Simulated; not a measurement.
# Band-structure calculation of Ta₂O₅ (part 2 of 2)

Ta₂O₅ (Cmmm, 7 atoms in the cell); DFT, PBE, plane waves, PAW, no spin polarisation; cutoff 420 eV, 8×6×8 k-mesh, Fermi–Dirac smearing of 0.02 eV. The structure derives from a Materials Project entry. The geometry comes from this level: r2SCAN (a point of a series of strains).

Geometry of the input (Å; fractional positions):
```
3.8378  0.0000  -0.0299
0.0000  3.8579  0.0000
-1.8681  0.0000  6.5317
Ta 0.6457  0.0000  0.7914
Ta 0.3543  0.0000  0.2086
O  0.6495  0.5000  0.7990
O  0.3505  0.5000  0.2010
O  0.1851  0.0000  0.8702
O  0.8149  0.0000  0.1298
O  0.5000  0.0000  0.5000
```

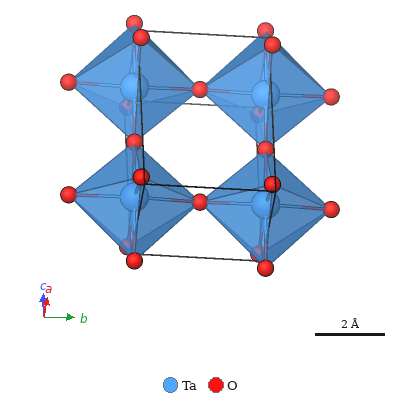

**Figure 1.** The input geometry (polyhedral view of the cell of the calculation, seen at an oblique angle; polyhedra are completed across the faces of the cell).

**File bands.tsv**
```
# k_distance	band_0	band_1	band_2	band_3	band_4	band_5	band_6	band_7	band_8	band_9	band_10	band_11	band_12	band_13	band_14	band_15	band_16	band_17	band_18	band_19	band_20	band_21	band_22	band_23	band_24	band_25	band_26	band_27	band_28	band_29	band_30	band_31	band_32
# fermi_ev = 8.277103
# lock_threshold_ev = 1e-6
# [0, 0, 0] at k_distance = 0.000000
# [0, 0, 0.5] at k_distance = 0.482068
# [0.4566462149, 0, 0.2716830376] at k_distance = 1.229652
# [0.5433537851, 0, -0.2716695807] at k_distance = 1.732185
# [0, -0.5, 0] at k_distance = 2.938176
# [0.5433537851, -0.5, -0.2716695807] at k_distance = 3.827710
# [0.4566462149, -0.5, 0.2716830376] at k_distance = 4.330243
# [0, -0.5, 0.5] at k_distance = 5.077827
# [0.5, 0, 0.0000067285] at k_distance = 6.257352
# [-0.5, -0.5, 0.494792] at k_distance = 8.085828
# levels_relative_to = fermi_ev
# free_energy_ev = -22709.167004
# largest_residual_norms_ev = 1.246e-3 1.208e-3 2.301e-4 2.584e-4 2.393e-4 2.612e-4 2.315e-4 2.218e-4 1.059e-3 8.520e-4 7.200e-4 6.945e-4 7.847e-4 5.724e-4 4.154e-4 1.087e-3 7.146e-4 7.305e-4 6.509e-4 9.460e-4 6.184e-4 8.215e-4 9.890e-4 7.647e-4 6.338e-4 8.667e-4 7.548e-4 5.782e-4 1.025e-3 1.175e-3 1.428e-3 1.741e-3 1.586e-3
0.000000	-68.870272	-68.861884	-35.672540	-35.483617	-35.423630	-35.422759	-35.302775	-35.281914	-19.612326	-18.820636	-18.181751	-18.114812	-18.107284	-6.178455	-6.156015	-6.060386	-4.389645	-4.312974	-3.696797	-3.548174	-3.236121	-2.876579	-2.618986	-2.181557	-2.036135	-1.943974	-1.730612	-1.719178	1.164495	1.565507	1.738017	3.243656	3.304672
0.482068	-68.869876	-68.862279	-35.592064	-35.506826	-35.486930	-35.420196	-35.299288	-35.285406	-19.432025	-18.833057	-18.417997	-18.161282	-18.001151	-7.124747	-6.248432	-4.683318	-4.240047	-4.012284	-3.852700	-3.650858	-3.622516	-2.801043	-2.341551	-2.210671	-2.032201	-2.000914	-1.902622	-1.873287	1.127233	1.608865	1.691305	3.097533	3.525136
1.229652	-68.865416	-68.864727	-35.653707	-35.627631	-35.495017	-35.449640	-35.288303	-35.287212	-18.595859	-18.361550	-18.108057	-18.055997	-17.890747	-7.107632	-6.779259	-6.291112	-5.146147	-4.321124	-4.279463	-4.196016	-3.669981	-3.513948	-2.732347	-2.687694	-2.277304	-2.275801	-2.056149	-1.896079	1.424673	2.204198	2.981269	3.634702	3.712948
1.732185	-68.865416	-68.864727	-35.653707	-35.627631	-35.495017	-35.449640	-35.288303	-35.287212	-18.595859	-18.361550	-18.108057	-18.055997	-17.890747	-7.107632	-6.779259	-6.291112	-5.146147	-4.321124	-4.279463	-4.196016	-3.669981	-3.513948	-2.732347	-2.687694	-2.277304	-2.275802	-2.056149	-1.896079	1.424673	2.204198	2.981269	3.634702	3.712948
2.938176	-68.869689	-68.861323	-35.666557	-35.478284	-35.427687	-35.418503	-35.417786	-35.403948	-19.487346	-18.770510	-18.104574	-16.753686	-16.596707	-6.852430	-6.759238	-6.107020	-5.998812	-5.988033	-5.951969	-4.279083	-3.883823	-3.664204	-3.558132	-3.543837	-3.505278	-2.962281	-2.780399	-1.446013	3.257260	4.409435	4.609870	4.663901	4.813074
3.827710	-68.864854	-68.864158	-35.647704	-35.621711	-35.489700	-35.444528	-35.411152	-35.410107	-18.496526	-18.206290	-17.869747	-16.644797	-16.638629	-7.062454	-6.844471	-6.766131	-6.662345	-6.268866	-6.089952	-5.995633	-4.996788	-4.983618	-4.008918	-3.650744	-3.392454	-1.743711	-1.240388	-1.174654	2.264901	3.828150	4.494115	5.102582	5.479453
4.330243	-68.864854	-68.864158	-35.647704	-35.621711	-35.489700	-35.444528	-35.411152	-35.410107	-18.496526	-18.206290	-17.869747	-16.644797	-16.638629	-7.062454	-6.844471	-6.766131	-6.662345	-6.268866	-6.089952	-5.995633	-4.996788	-4.983618	-4.008918	-3.650744	-3.392454	-1.743711	-1.240388	-1.174654	2.264901	3.828150	4.494115	5.102582	5.479453
5.077827	-68.869281	-68.861711	-35.586326	-35.501499	-35.481617	-35.423924	-35.415129	-35.407735	-19.311666	-18.794312	-18.264465	-16.739866	-16.611823	-7.084555	-6.841940	-6.750323	-6.163529	-5.302481	-5.234080	-4.428336	-3.959710	-3.912388	-3.535577	-3.511808	-3.404419	-2.909110	-2.464059	-1.463313	3.094981	4.387095	4.421180	4.638745	4.723201
6.257352	-68.865257	-68.864857	-35.659502	-35.629250	-35.494726	-35.446406	-35.289393	-35.285958	-18.643070	-18.287866	-18.100409	-18.055395	-17.887158	-7.053513	-6.863230	-6.236171	-4.987206	-4.691541	-4.344662	-4.271649	-3.680058	-3.308540	-2.792937	-2.619094	-2.296842	-2.259052	-2.061532	-1.880872	1.466452	2.074519	2.928007	3.558474	3.859117
8.085828	-68.864676	-68.864291	-35.653476	-35.623302	-35.489390	-35.441291	-35.412399	-35.408648	-18.533654	-18.140461	-17.860694	-16.647771	-16.634275	-7.023324	-6.846986	-6.750183	-6.748557	-6.203279	-6.119175	-6.009205	-4.991453	-4.816994	-4.573422	-3.619154	-3.102705	-1.782114	-1.241620	-1.138888	2.153127	3.941967	4.510659	5.124937	5.356133
```

**File rho_z.tsv**
```
# z_ang	rho[e/angstrom^3]
# format = dft-planar-average/11
# lattice	3.837839787	0.000000000	-0.029897772
# lattice	0.000000000	3.857853121	0.000000000
# lattice	-1.868101385	0.000000000	6.531657613
# sites	7
# site	73	0.999678345	0.000000000	5.150072196
# site	73	0.970060057	0.000000000	1.351687645
# site	8	1.000118566	1.928926561	5.199079862
# site	8	0.969619835	1.928926561	1.302679979
# site	8	-0.915225233	0.000000000	5.678364698
# site	8	2.884963635	0.000000000	0.823395143
# site	8	0.984869201	0.000000000	3.250879920
0.000000	1.746064e-1
0.141532	1.926904e-1
0.283065	2.515668e-1
0.424597	3.637803e-1
0.566129	5.359757e-1
0.707662	7.536243e-1
0.849194	9.863239e-1
0.990726	1.188632e0
1.132259	1.307699e0
1.273791	1.321370e0
1.415323	1.249418e0
1.556856	1.115558e0
1.698388	9.264906e-1
1.839920	7.007818e-1
1.981453	4.816398e-1
2.122985	3.079239e-1
2.264517	1.961094e-1
2.406050	1.432412e-1
2.547582	1.340600e-1
2.689114	1.543816e-1
2.830647	2.030564e-1
2.972179	2.808125e-1
3.113712	3.707116e-1
3.255244	4.415778e-1
3.396776	4.680391e-1
3.538309	4.415778e-1
3.679841	3.707116e-1
3.821373	2.808125e-1
3.962906	2.030564e-1
4.104438	1.543816e-1
4.245970	1.340600e-1
4.387503	1.432412e-1
4.529035	1.961094e-1
4.670567	3.079239e-1
4.812100	4.816398e-1
4.953632	7.007818e-1
5.095164	9.264906e-1
5.236697	1.115558e0
5.378229	1.249418e0
5.519761	1.321370e0
5.661294	1.307699e0
5.802826	1.188632e0
5.944358	9.863239e-1
6.085891	7.536243e-1
6.227423	5.359757e-1
6.368955	3.637803e-1
6.510488	2.515668e-1
6.652020	1.926904e-1
```

**File v_z.tsv**
```
# z_ang	v_es[eV]	v_tot[eV]
# format = dft-planar-average/11
# xc	pbe
# density_cutoff_ev	1680
# datasets	Ta=:simpson_from_first_knot:soft	O=:simpson_from_first_knot:soft
# lattice	3.837839787	0.000000000	-0.029897772
# lattice	0.000000000	3.857853121	0.000000000
# lattice	-1.868101385	0.000000000	6.531657613
# sites	7
# site	73	0.999678345	0.000000000	5.150072196
# site	73	0.970060057	0.000000000	1.351687645
# site	8	1.000118566	1.928926561	5.199079862
# site	8	0.969619835	1.928926561	1.302679979
# site	8	-0.915225233	0.000000000	5.678364698
# site	8	2.884963635	0.000000000	0.823395143
# site	8	0.984869201	0.000000000	3.250879920
0.000000	1.068974e1	2.864538e0
0.141532	1.036369e1	2.269522e0
0.283065	9.091610e0	4.803789e-1
0.424597	7.049749e0	-2.353565e0
0.566129	4.708491e0	-5.851923e0
0.707662	1.933510e0	-9.877727e0
0.849194	-1.088058e0	-1.406761e1
0.990726	-3.672940e0	-1.754378e1
1.132259	-5.467695e0	-1.986028e1
1.273791	-6.215519e0	-2.072079e1
1.415323	-5.707209e0	-1.994183e1
1.556856	-4.049112e0	-1.764666e1
1.698388	-1.872864e0	-1.455224e1
1.839920	6.358467e-1	-1.086853e1
1.981453	3.446997e0	-6.712981e0
2.122985	5.915771e0	-2.870106e0
2.264517	7.783384e0	1.585700e-1
2.406050	9.327785e0	2.357703e0
2.547582	1.051670e1	3.895711e0
2.689114	1.110855e1	4.613575e0
2.830647	1.087525e1	4.272346e0
2.972179	1.028033e1	3.477848e0
3.113712	9.648648e0	2.666604e0
3.255244	9.136949e0	2.018018e0
3.396776	8.942696e0	1.746739e0
3.538309	9.136949e0	2.018018e0
3.679841	9.648648e0	2.666604e0
3.821373	1.028033e1	3.477848e0
3.962906	1.087525e1	4.272346e0
4.104438	1.110855e1	4.613575e0
4.245970	1.051670e1	3.895711e0
4.387503	9.327785e0	2.357703e0
4.529035	7.783384e0	1.585700e-1
4.670567	5.915771e0	-2.870106e0
4.812100	3.446997e0	-6.712981e0
4.953632	6.358467e-1	-1.086853e1
5.095164	-1.872864e0	-1.455224e1
5.236697	-4.049112e0	-1.764666e1
5.378229	-5.707209e0	-1.994183e1
5.519761	-6.215519e0	-2.072079e1
5.661294	-5.467695e0	-1.986028e1
5.802826	-3.672940e0	-1.754378e1
5.944358	-1.088058e0	-1.406761e1
6.085891	1.933510e0	-9.877727e0
6.227423	4.708491e0	-5.851923e0
6.368955	7.049749e0	-2.353565e0
6.510488	9.091610e0	4.803789e-1
6.652020	1.036369e1	2.269522e0
```

**Results in brief**

| quantity | value |
| --- | --- |
| outcome | converged |
| space group (tolerance 0.01 Å) | Cmmm (65) |
| electrons treated | 56 |
| free energy | −22709.1670 eV |
| Fermi energy | 8.277 eV |
| gap on the k-point mesh | 2.27 eV |
| pressure | 5.19 GPa |
| largest force (length of the vector) | 0.063 eV/Å |
| hardware | 2 threads of AMD EPYC (Zen 3), 1656 GiB of memory available, shared host |
| wall time | 9.6 s (CPU time 19 s) |
| peak memory | 0.71 GiB |

**Remarks**

Spin–orbit coupling is left out, which matters for Ta. The cell is under a pressure of 5.2 GPa at this level, so it is not at its equilibrium volume.
